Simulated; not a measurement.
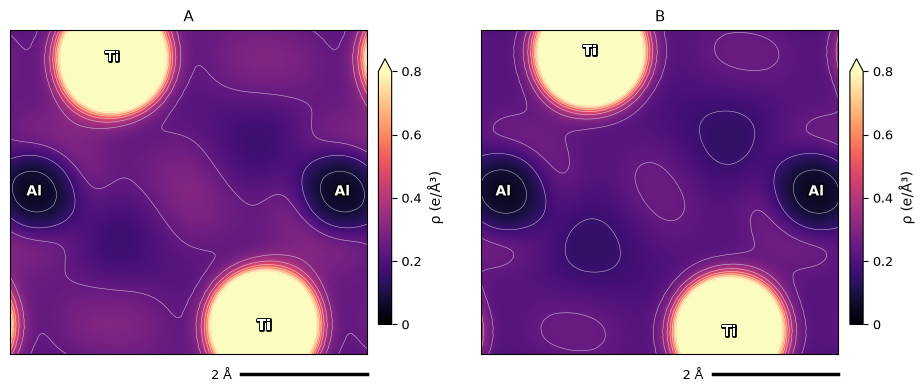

TiAl3. The valence charge density (pseudo) of two cells that differ in size and shape, on the (11̄0) plane of each (indices in the axes of the calculation cell), at one length scale and on one colour scale: B has 14.5 Å³ an atom and A 13.0.

Method: DFT LDA, scalar-relativistic, plane waves, PAW.

The density is the valence pseudo-density of a PAW calculation; it isn't the true density close to the nuclei.

The larger cell:

```
CELL_PARAMETERS angstrom
-1.75085 1.95868 4.24176
1.75085 -1.95868 4.24176
1.75085 1.95868 -4.24176
ATOMIC_POSITIONS crystal
Ti 0.00000 0.00000 0.00000
Al 0.50000 0.50000 0.00000
Al 0.75000 0.25000 0.50000
Al 0.25000 0.75000 0.50000
```

The smaller cell: a = 4.912 Å, b = 4.912 Å, c = 4.912 Å, α = 138.23°, β = 138.23°, γ = 60.55°.

What changes from the larger cell to the smaller?

From the larger cell to the smaller, the shortest Ti–Al contact goes from 2.63 to 2.48 Å, and the density at its midpoint from 0.26 to 0.31 e/Å³; the pressure goes from 5 to 25 GPa.

PAW datasets: the set soft_1.

Time and hardware: of two timed runs behind this (LDA single point; inputs of 4 atoms), the shorter took 19 s of wall time and the longer 37 s, on 2 threads of Arm Neoverse N1. The hosts were shared, and the program was a development build.
